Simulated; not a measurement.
System: TiAl₃, space group I4/mmm (No. 139).

Starting cell:
```
CELL_PARAMETERS angstrom
3.81555 0.00000 0.00000
0.00000 3.81555 0.00000
0.00000 0.00000 8.55399
ATOMIC_POSITIONS crystal
Ti 0.00000 0.00000 0.00000
Ti 0.50000 0.50000 0.50000
Al 0.50000 0.50000 0.00000
Al 0.00000 0.50000 0.25000
Al 0.50000 0.00000 0.25000
Al 0.00000 0.00000 0.50000
Al 0.50000 0.00000 0.75000
Al 0.00000 0.50000 0.75000
```

How it was computed, with an electronic-structure code: energy, stress and cell of a relaxed crystal along a series of strains, atoms and what the cell freedom names relaxed within the symmetry; plane waves with PAW datasets, Γ-centred k mesh; energies extrapolated to zero smearing. Level: PBEsol, no spin polarisation.

wave cutoff 420 eV; k mesh 10×10×4; occupations Gaussian; smearing width 0.1 eV; strain kind stretch along c with a and b held; cell freedom cell held, only c stretched.

What does the calculation give for the energy change against strain? The strain takes the values −3, −2, −1, 0, 1, 2, 3 %.

The energy rises on both sides of the starting structure, which is therefore the lowest of these points. The energy change is 11.08 meV/atom at strain −3 % and 9.49 meV/atom at 3 %; the lowest computed point is at strain 0 % (0.00 meV/atom). The solid is metallic at every point.

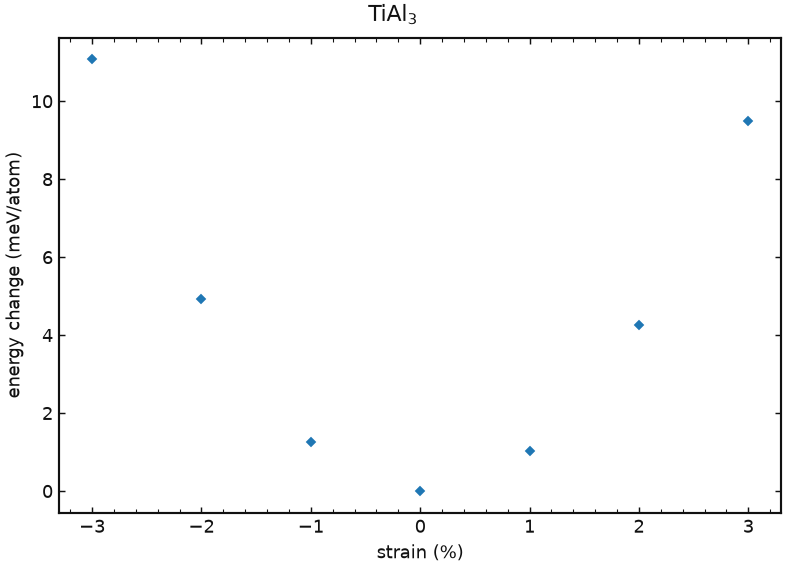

Time and hardware: 7 timed runs behind this (PBEsol single point; inputs of 8 atoms) needed 8.5 to 38 s of wall time each (median 10 s), on one thread of Arm Neoverse N1 or Intel Xeon Platinum 8375C (Ice Lake). Launch command: `dft run input.yaml --threads 1 --pin off --max-ram 2560MiB --backend cpu --events-out ev --progress --plain --runs-dir out`. The hosts were shared, so the times are rough. The program was a development build.
